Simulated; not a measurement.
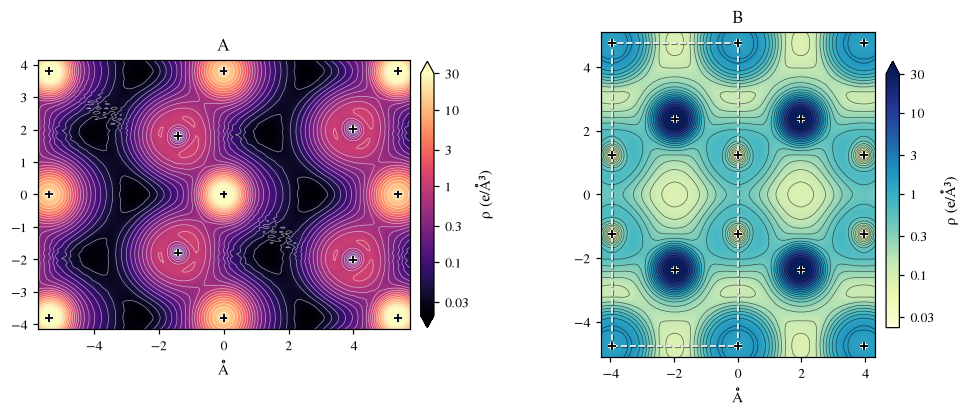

The valence pseudo-density of 2 systems, each on a plane through atoms (crosses mark nuclei in the plane).

Theory: DFT PBEsol, scalar-relativistic, plane waves, PAW.

System 1: ZnCu2SnS4, the (11̄0) plane of the conventional cell. Space group I-4; computed without spin polarisation.

```xyz
16
Lattice="5.3739 0.0000 0.0000 0.0000 5.3739 0.0000 0.0000 0.0000 10.7542" Properties=species:S:1:pos:R:3 pbc="T T T"
Zn    2.6870    0.0000    2.6886
Zn    0.0000    2.6870    8.0657
Cu    0.0000    0.0000    0.0000
Cu    2.6870    2.6870    5.3771
Cu    0.0000    2.6870    2.6886
Cu    2.6870    0.0000    8.0657
Sn    0.0000    0.0000    5.3771
Sn    2.6870    2.6870    0.0000
S     4.1304    1.2923    1.3971
S     1.4434    3.9793    6.7742
S     1.2923    1.2435    9.3571
S     3.9793    3.9305    3.9800
S     1.2435    4.0816    1.3971
S     3.9305    1.3946    6.7742
S     1.3946    1.4434    3.9800
S     4.0816    4.1304    9.3571
```

System 2: LaNi2P2, the (010) plane of the conventional cell. Space group I4/mmm; computed without spin polarisation.

```
La Ni P
1.0
     3.96081    0.00000    0.00000
     0.00000    3.96081    0.00000
     0.00000    0.00000    9.50973
La Ni P
2 4 4
Direct
  0.00000 0.00000 0.00000
  0.50000 0.50000 0.50000
  0.00000 0.50000 0.25000
  0.50000 0.00000 0.75000
  0.50000 0.00000 0.25000
  0.00000 0.50000 0.75000
  0.00000 0.00000 0.36913
  0.50000 0.50000 0.86913
  0.00000 0.00000 0.63087
  0.50000 0.50000 0.13087
```

Which map belongs to which system?

Panel A is system 1, ZnCu2SnS4: the plane holds Cu, Sn and S. Cu–S (2.27 Å): ρ is about 0.55 e/Å³ halfway. Panel B is system 2, LaNi2P2: the plane holds La, Ni and P. Ni–P (2.28 Å): the density is about 0.53 e/Å³ at the midpoint.

Cost: of two timed runs behind this (PBEsol cell relaxation; inputs of 5 to 8 atoms), the shorter took 79 s of wall time and the longer 3.7 min, on 2 to 4 threads of Arm Neoverse V2. Launch command of the longer: `dft run input.yaml --threads 4 --pin off --max-ram 10240MiB --backend cpu --events-out ev --progress --plain --runs-dir out`. The hosts were shared, and the program was a development build.
